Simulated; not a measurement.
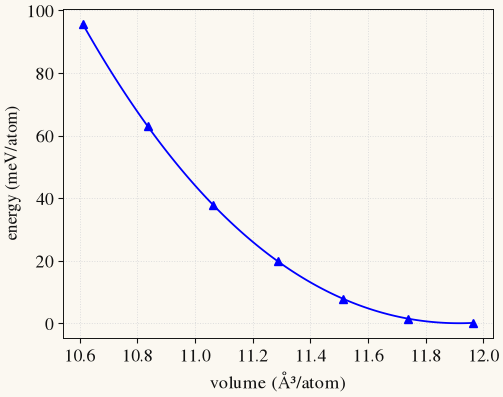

The picture above shows the energy against volume for SiNi, space group Pmmn (No. 59).

Starting cell:
```yaml
crystal:
  lattice:
    - [2.94277, 0.00000, 0.00000]
    - [0.00000, 3.28033, 0.00000]
    - [0.00000, 0.00000, 4.67745]
  atoms:
    - { symbol: Ni, position: [0.50000, 0.50000, 0.34250] }
    - { symbol: Ni, position: [0.00000, 0.00000, 0.65750] }
    - { symbol: Si, position: [0.50000, 0.50000, 0.84314] }
    - { symbol: Si, position: [0.00000, 0.00000, 0.15686] }
```

How it was computed, with an electronic-structure code: plane-wave DFT, collinear spins; energies at scaled volumes of the given cell, shape and fractions fixed, counted from the fit's minimum, third-order Birch-Murnaghan fit. Level: RPBE, collinear spin.

| setting | value |
| --- | --- |
| k mesh | 9×8×6 |
| occupations | Fermi–Dirac |
| smearing width | 0.05 eV |
| potentials | built-in PAW |
| wave cutoff | 420 eV |
| density cutoff | 1680 eV |

From this curve and the settings, what does the calculation give for the pressure at the same points?

The pressure falls from 26.16 GPa at volume 10.61 Å³/atom to −0.70 GPa at 11.97 Å³/atom, and changes sign near 11.92 Å³/atom.

| volume (Å³/atom) | pressure (GPa) |
| --- | --- |
| 10.61 | 26.16 |
| 10.84 | 20.41 |
| 11.06 | 15.24 |
| 11.29 | 10.60 |
| 11.51 | 6.42 |
| 11.74 | 2.67 |
| 11.97 | −0.70 |

Keep in mind: the functional was run on potentials made for another functional; the atomic fractions, and in a volume scan the shape, are frozen while scaling, which makes layered, chain and framework solids too stiff.

The RPBE equation of state behind this (4 atoms in its input) took 76 s of wall time on 2 threads of Arm Neoverse V2. The host was shared, and the program was a development build.
